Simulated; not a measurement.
System: ZrPt.

Input

```
crystal:
  lattice:
    - [1.71666256, -5.203407515, 0.0]
    - [1.71666256, 5.203407515, 0.0]
    - [0.0, 0.0, 4.2824315]
  atoms:
    - { symbol: Zr, position: [0.85874984, 0.14125016, 0.75] }
    - { symbol: Zr, position: [0.14125016, 0.85874984, 0.25] }
    - { symbol: Pt, position: [0.59226488, 0.40773512, 0.75] }
    - { symbol: Pt, position: [0.40773512, 0.59226488, 0.25] }
scf:
  occupations: { method: methfessel_paxton, width: 0.1 }
output:
  forces: true
  stress: true
  eigenvalues: true
  write_density: true
  write_potential: true
  elf: true
  volumetric_format: npy
kpoints:
  mp_grid: { grid: [14, 14, 12] }
hamiltonian:
  xc: pbe
relax:
  f_tol: 0.01
  adjacent_minimum: "off"
  cell: { stress_tol: 0.05 }
```

Launched as:

```sh
dft run input.yaml --threads 1 --pin off --max-ram 3072MiB --backend cpu --events-out ev --progress --plain --runs-dir out
```

Below, planes, directions and counts refer to the conventional cell (a = 3.45 Å, b = 10.42 Å, c = 4.31 Å, α = 90.00°, β = 90.00°, γ = 90.00°).

The fields are those of the relaxed geometry.

Space group Cmcm; a cell that goes back to a database of computed crystals (as listed there, or changed since), not necessarily the ambient phase.

All numbers below come from an electronic-structure code, DFT PBE, scalar-relativistic, plane waves, PAW.

### What will maps of the valence pseudo-density and electron localisation function show?

Zr–Pt (2.78 Å): ρ at the midpoint is about 0.38 e/Å³; the ELF is about 0.35 at the midpoint.
Zr–Pt (2.98 Å): ρ at the midpoint is about 0.25 e/Å³; the ELF is about 0.30 at the midpoint: no shared electron pair shows on this line.

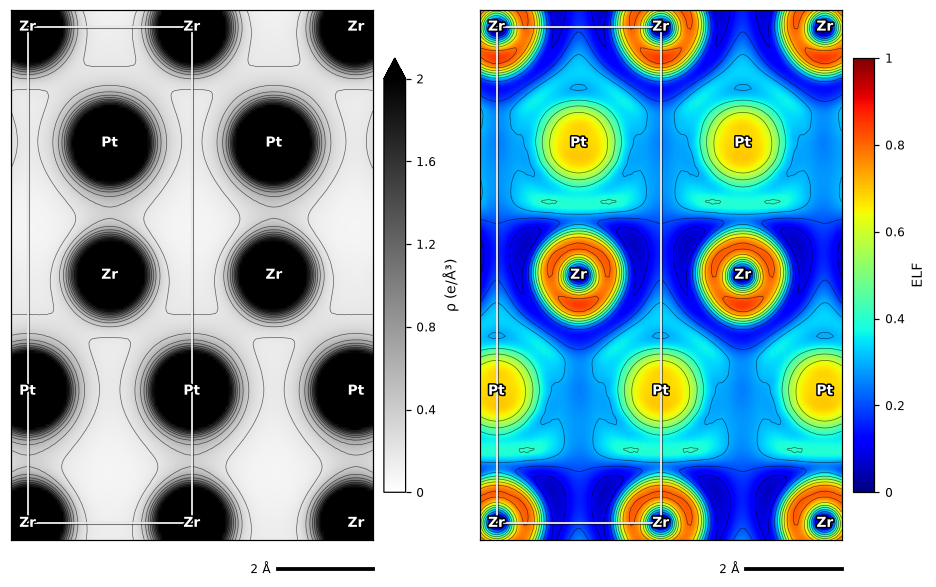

Computed valence pseudo-density and electron localisation function on the (001) plane of the conventional cell, in this order. 

Run time: the PBE cell relaxation behind this (4 atoms in its input) took 2.9 min of wall time on one thread of Intel Xeon 6975P-C (Granite Rapids), with a peak memory of 1 GiB. The host was shared, and the program was a development build.
